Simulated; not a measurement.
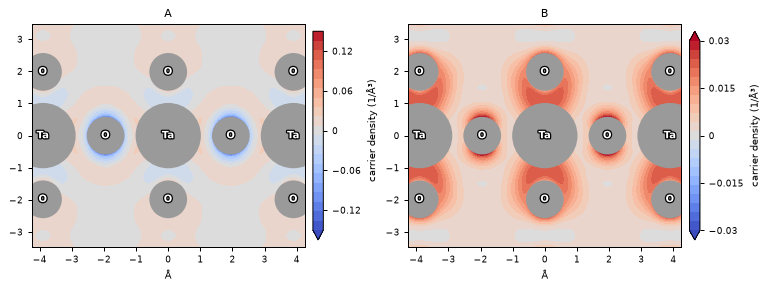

Ta₂O₅, doped once with holes and once with electrons (0.1 e in the calculation's cell of 7 atoms, uniform background, atoms fixed). Each panel shows the carrier's density (positive where it sits) on the (100) plane of the conventional cell; grey discs cover the cores. Cores are masked to 1.0 Å (Ta) and 0.6 Å (O).

Space group Pmmm; not relaxed (largest force 0.8 eV/Å); the calculation finds a residual pressure of about 3 GPa at this fixed cell.

Method: DFT PBEsol, scalar-relativistic, plane waves, PAW.

Q: Which panel shows the hole and which the electron?

A: A is the hole: outside the cores it is densest at the edge of the masked core of O; it divides as O about 85 % and Ta about 15 %. B is the electron: outside the cores it is densest at the edge of the masked core of Ta; it divides as O about 60 % and Ta about 40 %. Shares are sums over atomic cells sized by the Bader volumes, which fill 20 % (Ta) and 80 % (O) of the cell, so only an excess over these marks a preference; they are shares of the net change, screening included, and the band-edge orbitals themselves can be more concentrated.

Run times: 70 s (hole) and 68 s (electron), on 2 threads of Arm Neoverse N1, on a shared host.
